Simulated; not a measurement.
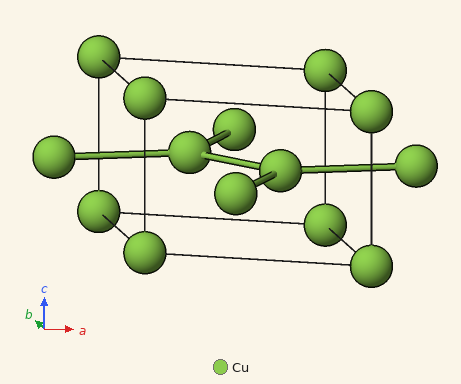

The image is a ball-and-stick drawing of a crystal, viewed slightly off an axis. One conventional unit cell is framed, with atoms on its boundary repeated. The first bonded neighbours in the surrounding cells are also shown.

The element is copper. Space group P6/mmm (No. 191), lattice primitive hexagonal. The arrangement is known as ω phase (AlB₂-like). The cell holds three atoms. With the cut-offs used for the sticks, the coordination is Cu 0 to 3 (mean 2.0). Some metal-metal contacts may not be counted.

The initial geometry was a structure listed in the Materials Project, with elements exchanged, so it need not be a known form of the compound. The cell was then strained or its atoms displaced on purpose. It was run through an electronic-structure code as a DFT input.

At this level of theory the cell isn't at rest (stretched, at -6 GPa), so its distances can differ from those at equilibrium, the more so the softer the solid.

Run time: the PBE single point behind this (3 atoms in its input) took 18 s on one thread of Arm Neoverse N1. Launch command: `dft run input.yaml --threads 1 --pin off --max-ram 1331MiB --backend cpu --events-out ev --progress --plain --runs-dir out`. The host was shared, so the time is rough. The program was a development build.
